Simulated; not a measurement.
LiCrSi2O6

Space group C2/c; not relaxed (largest force 0.4 eV/Å); the calculation finds a residual pressure of about 8 GPa at this fixed cell; spin-polarised. Net moment 6.0 μB in the 20-atom cell of the calculation; other magnetic orders weren't tried. Effective Hubbard U: 3.7 eV on Cr d.

The calculation's input:

```
crystal:
  lattice:
    - [4.785, -4.291, 0.0]
    - [4.785, 4.291, 0.0]
    - [-1.8173050265, 0.0, 4.9446159043]
  atoms:
    - { symbol: Li, position: [0.7344, 0.2656, 0.25] }
    - { symbol: Li, position: [0.2656, 0.7344, 0.75] }
    - { symbol: Cr, position: [0.09139, 0.90861, 0.25], spin: 3.0 }
    - { symbol: Cr, position: [0.90861, 0.09139, 0.75], spin: 3.0 }
    - { symbol: Si, position: [0.2066, 0.38964, 0.2619] }
    - { symbol: Si, position: [0.61036, 0.7934, 0.2381] }
    - { symbol: Si, position: [0.7934, 0.61036, 0.7381] }
    - { symbol: Si, position: [0.38964, 0.2066, 0.7619] }
    - { symbol: O, position: [0.0307, 0.1999, 0.1474] }
    - { symbol: O, position: [0.8001, 0.9693, 0.3526] }
    - { symbol: O, position: [0.9693, 0.8001, 0.8526] }
    - { symbol: O, position: [0.1999, 0.0307, 0.6474] }
    - { symbol: O, position: [0.106, 0.6292, 0.3241] }
    - { symbol: O, position: [0.3708, 0.894, 0.1759] }
    - { symbol: O, position: [0.894, 0.3708, 0.6759] }
    - { symbol: O, position: [0.6292, 0.106, 0.8241] }
    - { symbol: O, position: [0.3585, 0.3561, 0.0513] }
    - { symbol: O, position: [0.6439, 0.6415, 0.4487] }
    - { symbol: O, position: [0.6415, 0.6439, 0.9487] }
    - { symbol: O, position: [0.3561, 0.3585, 0.5513] }
magnetization:
  spin_polarized: true
basis:
  ecutwfc: 420
  fft_grid_basis: typed
kpoints:
  mp_grid: { grid: [4, 4, 6] }
hamiltonian:
  xc: pbe
  hubbard: { sites: [{ species: Cr, l: d, u_eff: 3.7 }] }
  pseudopotentials: { kind: paw }
scf:
  occupations: { method: gaussian, width: 0.05 }
output:
  forces: true
  stress: true
  eigenvalues: true
  bader: true
  write_density: true
  volumetric_format: npy
  populations: true
  elf: true
```

Run with:

```sh
dft run input.yaml --threads 4 --pin off --max-ram 8192MiB --backend cpu --events-out ev --progress --plain --runs-dir out
```

The picture shows the conventional cell (a = 9.57 Å, b = 8.58 Å, c = 5.27 Å, α = 90.00°, β = 110.18°, γ = 90.00°).

Theory: DFT PBE+U, scalar-relativistic, plane waves, PAW.

Predict the deformation density (crystal less neutral atoms): where will charge gather?

Answer. O–Si (1.59 Å): Δρ is +0.35 e/Å³ at the midpoint (inside or at the edge of a masked core, so read it with care).
Cr–O (1.92 Å): Δρ is +0.016 e/Å³ at the midpoint (close to a masked core, so read it with care).
Li–O (2.08 Å): Δρ is +0.05 e/Å³ at the midpoint (close to a masked core, so read it with care).
Li–Si (2.90 Å): Δρ is −0.02 e/Å³ at the midpoint, so little or no bond charge builds up halfway.
Over the whole cell, outside the masked cores, the largest gain lies at the edge of the masked core of O, and the largest loss lies at the edge of the masked core of Si.
In all about 0.29 e an atom is rearranged against the free atoms.
Bader charges: Li +0.91, Cr +1.90, Si +3.28 and O −1.67 to −1.49 e.

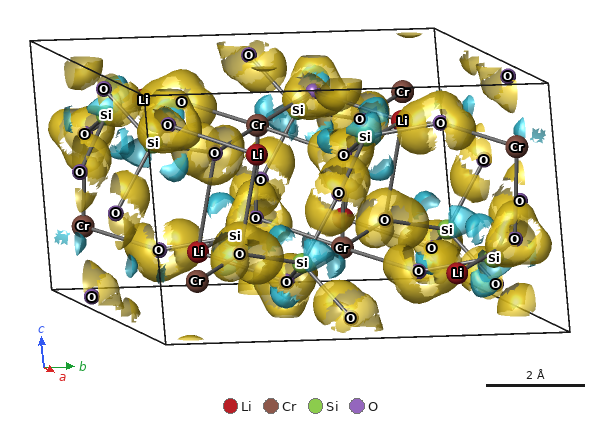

Computed deformation density: yellow surfaces at +0.15 and cyan ones at −0.15 e/Å³, in the conventional cell seen slightly off an axis (the regions close to the nuclei are left out).

Cores are masked to 0.8 Å (Li), 0.9 Å (Cr), 0.8 Å (Si) and 0.6 Å (O).

In a PAW calculation such maps are meaningful between the atoms, not at the nuclei.

Cost of the run: 2.8 min on 4 threads of Arm Neoverse N1, on a shared host, peak memory 1.5 GiB.
